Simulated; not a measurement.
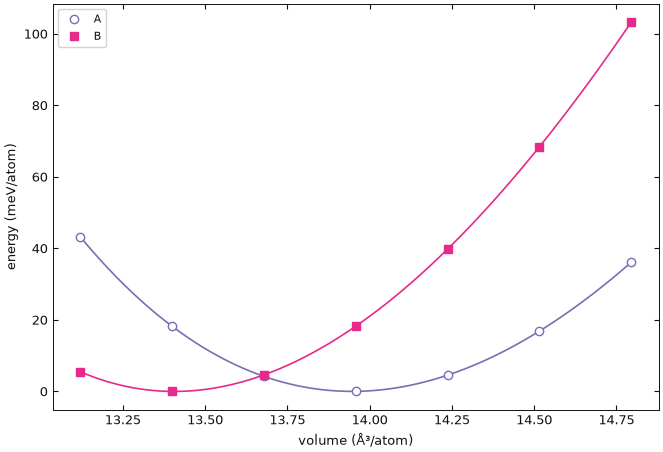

The figure compares two calculations of the energy against volume, each curve from its own zero. The first is for TiRh₃, space group Pm-3m (No. 221).

The cell holds 4 atoms.

Method: plane-wave DFT, no spin polarisation; energies at scaled volumes of the given cell, shape and fractions fixed, counted from the fit's minimum, third-order Birch-Murnaghan fit. Level: LDA.

k mesh 7×7×7; occupations Fermi–Dirac; smearing width 0.05 eV; potentials built-in PAW; wave cutoff 420 eV; density cutoff 1680 eV.

In the second, the level changes from LDA to r2SCAN. The second calculation uses wave cutoff 500.0 eV.

### Which of A and B is the second calculation, and what did the change do?

A. The equilibrium volume rises from 13.41 to 13.95 Å³/atom (+4.0 %) and the bulk modulus falls from 278 to 252 GPa (−9.4 %).

V0 and the bulk modulus come from third-order Birch–Murnaghan fits.

Cost: 16 timed runs behind this (inputs of 4 atoms) took 0.62 to 12 s of wall time each (median 1.5 s), on 2 threads of Intel Xeon 6975P-C (Granite Rapids). The hosts were shared, so the times are rough. The program was a development build.
